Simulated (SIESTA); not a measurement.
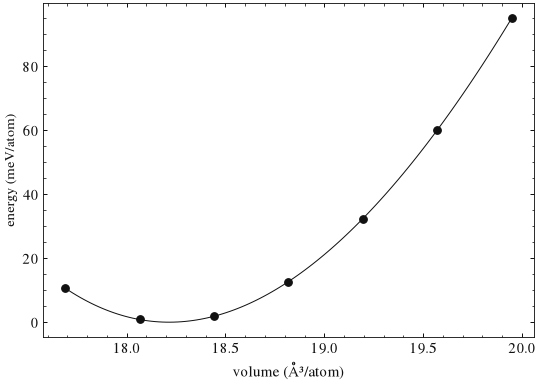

The plot gives the computed energy against volume for Ta, space group P6_3/mmc (No. 194).

Cell as given: a = 2.900 Å, b = 2.900 Å, c = 5.166 Å, α = 90.00°, β = 90.00°, γ = 120.00°; 2 atoms.

How it was computed, with SIESTA 5.4.2: DFT in numerical atomic orbitals with pseudopotentials, no spin polarisation; energies at scaled volumes of the given cell, shape and fractions fixed, counted from the fit's minimum, third-order Birch-Murnaghan fit. Level: PBEsol.

k mesh 11×11×5; occupations Fermi–Dirac; smearing width 0.05 eV; potentials PseudoDojo 0.4 standard, converted to PSML, two zetas on semicore shells; program settings basis DZP, mesh cutoff 800 Ry.

The numbers behind the figure:

```tsv
volume (Å³/atom)	energy (meV/atom)
17.69	10.64
18.07	0.88
18.44	1.81
18.82	12.66
19.19	32.39
19.57	60.00
19.95	94.95
```

Note: mulliken charges of long orbitals; short basis over semicore shells; the atomic fractions, and in a volume scan the shape, are frozen while scaling, which makes layered, chain and framework solids too stiff.

Time and hardware: the PBEsol equation of state behind this (2 atoms in its input) took 7.6 min of wall time on one thread of Arm Neoverse V1. The host was shared with other jobs.
